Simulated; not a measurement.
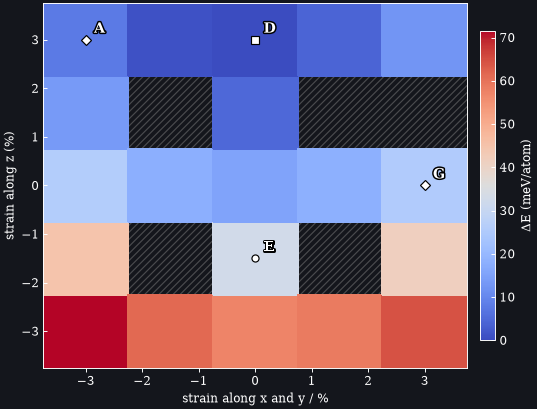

MgH₂O₂ (P-3m1, No. 164; 5 atoms in the cell). 
- The cell is strained homogeneously, by one strain along x and y and another along z, with fractional coordinates fixed (x along [1 0 0], z along [0 0 1] of the conventional cell).
- The first coordinate is: strain along x and y; the second: strain along z.
- The scan uses a 5 × 5 grid. At 5 points there is no value.
- Points are written as (first, second).
- Energies: meV/atom, counted from the lowest grid point.
- The reference cell is the one listed in the database, not relaxed at this level.
- Method: DFT PBE+D3(BJ), scalar-relativistic, plane waves, PAW. Settings: cutoff 420 eV, k-mesh 9×9×6 in the order of the run's cell vectors, gaussian smearing 0.05 eV, no spin polarisation.

In the figure: one coloured cell a grid point, hatched blanks where no value was computed, lettered points.

Is D the lowest point of the computed grid?

Answer. Yes. D, at (0.0 %, 3.0 %), has the lowest energy of the grid.

Rank the lettered points by energy, lowest first.

Answer. D (0 meV/atom), A (8 meV/atom), G (25 meV/atom), E (33 meV/atom).
